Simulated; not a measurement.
## Two runs on Ir

System: Ir (1 atom in the cell).
Method of the first run: DFT PBE, scalar-relativistic, plane waves, PAW, no spin polarisation.

The structure was made by swapping elements on the sites of another compound; it need not be a known phase. Text and figures count atoms from 1; the logs count them from 0 in places.

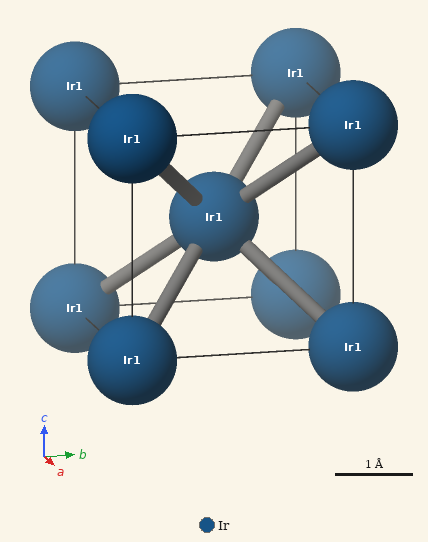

Figure 1. The structure as given in the input (ball-and-stick view of the cell 2 times as large as that of the calculation, set on its symmetry axes, seen slightly off an axis; atoms are numbered from 1 in the order of the input).

## The input, the first run
```yaml
crystal:
  lattice:
    - [-1.4928648417, 1.4928648417, 1.4928648417]
    - [1.4928648417, -1.4928648417, 1.4928648417]
    - [1.4928648417, 1.4928648417, -1.4928648417]
  atoms:
    - { symbol: Ir, position: [0.0, 0.0, 0.0] }
basis:
  ecutwfc: 420
kpoints:
  mp_grid: { grid: [20, 20, 20] }
hamiltonian:
  xc: pbe
scf:
  occupations: { method: gaussian, width: 0.1 }
output:
  forces: true
  stress: true
  eigenvalues: true
```

Command:
```bash
dft run input.yaml --threads 1 --pin off --max-ram 1331MiB --backend cpu --events-out ev --progress --plain --runs-dir out
```

Hardware: 1 thread of an Arm (aarch64) CPU, shared host.

## Output, shortened to warnings, some set-up lines, iterations and results (the first run)
```
Basis set: ecut = 420 eV, 249 PW (Γ), exchange–correlation on 36×36×36 points (8 copies of the dense FFT grid, shifted against one another)
Symmetry: 48 space group operations
k-points: 256 of 8000
Initial density: superposition of atomic densities (neutral atoms: chi_scale 0, normalization atom), corrected by the library's trained network
[...]
SCF iter   1: F=—  HF=-11934.427689 eV  |F-HF|=—  |Δ(HF+E_count)|=         —  Δρ=7.73e-3  dr2=2.91e-3  ethr=1.77e-3  ⟨swp⟩=5.0  Hψ=16770  notcnv=0
SCF iter   2: F=—  HF=-11934.427249 eV  |F-HF|=—  |Δ(HF+E_count)|=   4.40e-4  Δρ=3.30e-3  dr2=2.95e-4  ethr=1.71e-5  ⟨swp⟩=2.1  Hψ=6457  notcnv=0
SCF iter   3: F=—  HF=-11934.427366 eV  |F-HF|=—  |Δ(HF+E_count)|=   1.17e-4  Δρ=1.29e-3  dr2=4.69e-5  ethr=1.74e-6  ⟨swp⟩=1.5  Hψ=3802  notcnv=0
SCF iter   4: F=—  HF=-11934.427389 eV  |F-HF|=—  |Δ(HF+E_count)|=   2.35e-5  Δρ=8.05e-5  dr2=1.75e-7  ethr=2.76e-7  ⟨swp⟩=2.2  Hψ=4455  notcnv=0
SCF iter   5: F=-11934.427390 eV  HF=-11934.427390 eV  |F-HF|=1.14e-9  |Δ(HF+E_count)|=   1.86e-7  Δρ=8.32e-6  dr2=2.89e-9  ethr=1.03e-9  ⟨swp⟩=2.7  Hψ=5451  notcnv=0
SCF iter   6: F=-11934.427390 eV  HF=-11934.427390 eV  |F-HF|=1.29e-10  |Δ(HF+E_count)|=  7.89e-10  Δρ=2.05e-6  dr2=2.68e-10  ethr=1.70e-11  ⟨swp⟩=2.9  Hψ=10098  notcnv=0
SCF 1 converged in 6 iterations: F = -11934.427390 eV  dr2 = 2.68e-10
SCF converged after 6 iterations
Free energy (F): -11934.427390 eV
Harris-Foulkes:  -11934.427390 eV  (|F-HF|=1.29e-10)
Internal energy: -11934.414077 eV  (E = F + TS)
E sigma→0 (E₀):  -11934.420733 eV
Entropy (-TS):   -0.013312 eV (-13.312 meV/atom)
Fermi energy:    27.615160 eV
--- Per-component energies (eV) ---
  E_band       = -49.683804
  E_kinetic    = 628.699076
  E_local      = -997.004859  (includes V_loc(G=0)·N_el)
  E_nonlocal   = 73.900784
  E_hartree    = 389.916805
  E_xc         = -269.457651
  E_vxc        = -302.101607  (∫ρ·V_xc dr)
  E_paw        = -9224.294121  (= ΣΔE_a)
  E_vpaw       = -233.011246  (= ΣTr[D̂ρ^β])
  E_aug_tail   = 0.000068  (compensation charges beyond the density's cutoff)
  E_ewald      = -2536.174179
  E_smearing   = -0.013312  (= −TS)
  E_closure    = 0.000000  (closes the sum)
  Σ components = -11934.427390   (vs F -11934.427390, Δ=0.00e0)
--- Forces (eV/Å), atoms counted from 1 ---
  atom   1  Ir     0.00000000    -0.00000000     0.00000000
  max |Σ_I F_I| component: 1.48e-31 eV/Å
--- Stress (GPa, compression-positive) ---
       51.311878       0.000000       0.000000
        0.000000      51.311878      -0.000000
        0.000000       0.000000      51.311878
  P = ⅓ Tr σ = 51.3119 GPa (513.119 kbar)
```

The input of the second run differs as follows (lines with − go, lines with + come):
```diff
-  mp_grid: { grid: [20, 20, 20] }
+  mp_grid: { grid: [8, 8, 8] }
```

How does the second run compare with the first run?

The free energy of the second run is 18.0 meV per atom higher, which measures how much it depends on this numerical setting. The number of SCF iterations is the same. The irreducible k-points go from 256 to 29.

## Output, shortened to warnings, some set-up lines, iterations and results (the second run)
```
Basis set: ecut = 420 eV, 249 PW (Γ), exchange–correlation on 36×36×36 points (8 copies of the dense FFT grid, shifted against one another)
Symmetry: 48 space group operations
k-points: 29 of 512
Initial density: superposition of atomic densities (neutral atoms: chi_scale 0, normalization atom), corrected by the library's trained network
[...]
SCF iter   1: F=—  HF=-11934.409552 eV  |F-HF|=—  |Δ(HF+E_count)|=         —  Δρ=8.06e-3  dr2=2.64e-3  ethr=1.77e-3  ⟨swp⟩=5.0  Hψ=1876  notcnv=0
SCF iter   2: F=—  HF=-11934.409290 eV  |F-HF|=—  |Δ(HF+E_count)|=   2.62e-4  Δρ=3.46e-3  dr2=3.27e-4  ethr=1.55e-5  ⟨swp⟩=2.1  Hψ=723  notcnv=0
SCF iter   3: F=—  HF=-11934.409397 eV  |F-HF|=—  |Δ(HF+E_count)|=   1.07e-4  Δρ=1.12e-3  dr2=3.99e-5  ethr=1.92e-6  ⟨swp⟩=1.6  Hψ=445  notcnv=0
SCF iter   4: F=—  HF=-11934.409406 eV  |F-HF|=—  |Δ(HF+E_count)|=   8.58e-6  Δρ=1.01e-4  dr2=2.62e-7  ethr=2.35e-7  ⟨swp⟩=2.4  Hψ=522  notcnv=0
SCF iter   5: F=-11934.409406 eV  HF=-11934.409406 eV  |F-HF|=1.23e-9  |Δ(HF+E_count)|=   2.92e-7  Δρ=8.60e-6  dr2=3.56e-9  ethr=1.54e-9  ⟨swp⟩=2.3  Hψ=517  notcnv=0
SCF iter   6: F=-11934.409406 eV  HF=-11934.409406 eV  |F-HF|=1.69e-10  |Δ(HF+E_count)|=  6.35e-10  Δρ=2.58e-6  dr2=3.79e-10  ethr=2.09e-11  ⟨swp⟩=2.9  Hψ=1204  notcnv=0
SCF 1 converged in 6 iterations: F = -11934.409406 eV  dr2 = 3.79e-10
SCF converged after 6 iterations
Free energy (F): -11934.409406 eV
Harris-Foulkes:  -11934.409406 eV  (|F-HF|=1.69e-10)
Internal energy: -11934.397001 eV  (E = F + TS)
E sigma→0 (E₀):  -11934.403204 eV
Entropy (-TS):   -0.012405 eV (-12.405 meV/atom)
Fermi energy:    27.585372 eV
--- Per-component energies (eV) ---
  E_band       = -49.792007
  E_kinetic    = 628.640253
  E_local      = -996.792459  (includes V_loc(G=0)·N_el)
  E_nonlocal   = 73.876860
  E_hartree    = 389.782835
  E_xc         = -269.449086
  E_vxc        = -302.090520  (∫ρ·V_xc dr)
  E_paw        = -9224.281293  (= ΣΔE_a)
  E_vpaw       = -232.992271  (= ΣTr[D̂ρ^β])
  E_aug_tail   = 0.000068  (compensation charges beyond the density's cutoff)
  E_ewald      = -2536.174179
  E_smearing   = -0.012405  (= −TS)
  E_closure    = 0.000000  (closes the sum)
  Σ components = -11934.409406   (vs F -11934.409406, Δ=0.00e0)
--- Forces (eV/Å), atoms counted from 1 ---
  atom   1  Ir     0.00000000    -0.00000000     0.00000000
  max |Σ_I F_I| component: 9.86e-32 eV/Å
--- Stress (GPa, compression-positive) ---
       51.431192      -0.000000       0.000000
       -0.000000      51.431192      -0.000000
        0.000000      -0.000000      51.431192
  P = ⅓ Tr σ = 51.4312 GPa (514.312 kbar)
```

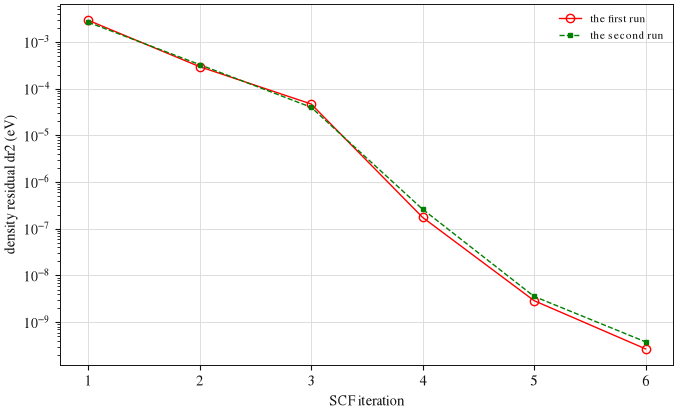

Figure 2. Convergence of the two runs: density residual dr2 against the SCF iteration. The first run takes 6 iterations in all, and the second run takes 6.

## The two runs side by side

```tsv
quantity	the first run	the second run
outcome	converged	converged
free energy per atom (eV)	−11934.4274	−11934.4094
energy per atom, smearing taken to zero (eV)	−11934.4207	−11934.4032
gap on the mesh (eV)	0.00	0.00
pressure (GPa)	51.31	51.43
largest force (eV/Å)	0.000	0.000
SCF iterations	6	6
irreducible k-points	256	29
plane waves at Γ	249	249
wall time (shared host)	2.7 s	0.63 s
```

For both runs: Spin–orbit coupling is left out, which matters for Ir. The cell is under a pressure of 51 GPa at this level, so it is not at its volume of zero pressure.
